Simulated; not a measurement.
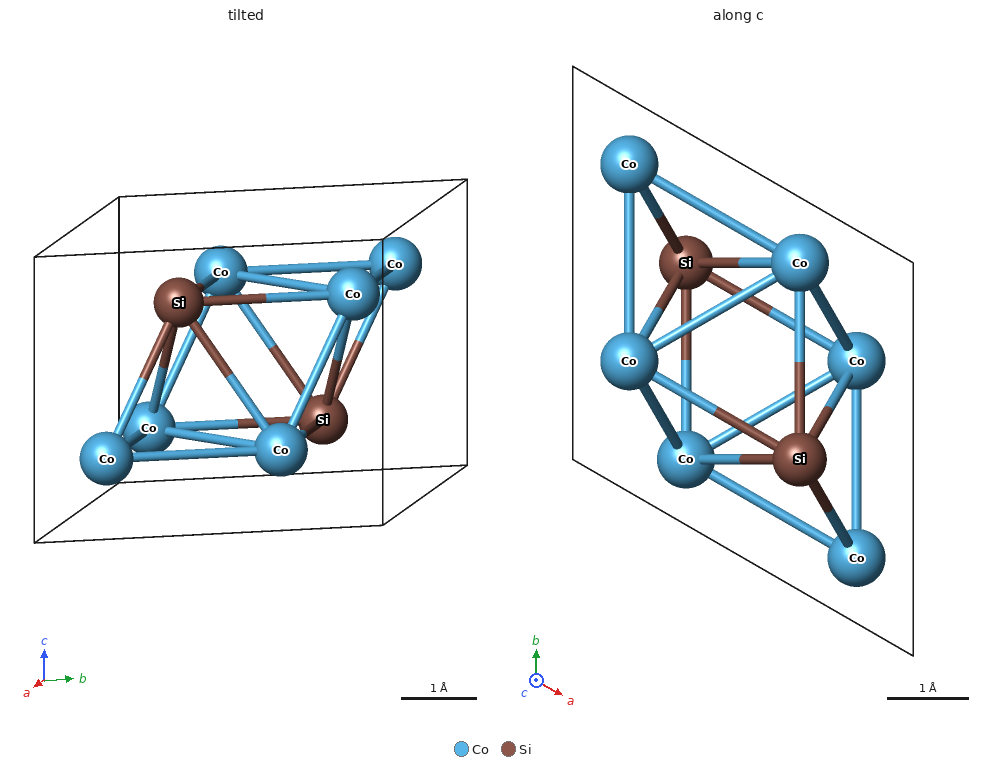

Figure: ball-and-stick view slightly off an axis and along the c axis. The lines enclose the conventional unit cell; boundary atoms appear with their images. Cell: a = 4.89 Å, b = 4.89 Å, c = 3.90 Å, α = 90.00°, β = 90.00°, γ = 120.00°.

The initial geometry was a structure listed in the Materials Project. Earlier steps of the study, as a rule a relaxation of our own, may have changed the cell and positions, so they can lie some per cent off the listed ones. An electronic-structure calculation with the program was run on it.

Q: State composition, symmetry and coordination.

A: Formula: Co₃Si. The lattice is primitive hexagonal and the space group P6_3/mmc (No. 194). The cell has 8 atoms, namely 6 Co, 2 Si. Each Co atom is coordinated by eight Co and four Si in an anticuboctahedral arrangement (about 2.4 Å to Co, 2.4 Å to Si). Each Si atom is coordinated by twelve Co in an anticuboctahedral arrangement at about 2.4 Å. The bonds build a three-dimensional framework.

Level of theory and settings: DFT PBEsol, scalar-relativistic, plane waves, PAW, an energy cutoff of 420 eV, the zone sampled with 12×12×10 points, Gaussian smearing of 0.1 eV, no spin polarisation (a spin-restricted run, not always the ground state).

Q: What is the band gap, if any?

A: A metal: bands cross the Fermi level.

Q: What are the atomic charges by Bader's partition?

A: Co -0.16 e; Si +0.49 e.

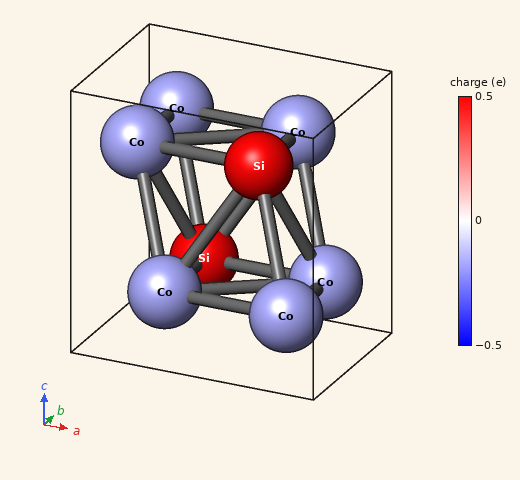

The atoms coloured by those charges. The run's cell of 8 atoms is drawn.

Q: Is the structure in equilibrium?

A: Yes. All forces vanish to within 0.01 eV/Å. The pressure is 0.0 GPa, close to zero.

Timing: the PBEsol single point behind this (8 atoms in its input) needed 2 min on 2 threads of Arm Neoverse V1, with a peak memory of 1.2 GiB. Command: `dft run input.yaml --threads 2 --pin off --max-ram 5120MiB --backend cpu --events-out ev --progress --plain --runs-dir out`. The host was shared with other jobs. The program was a development build.
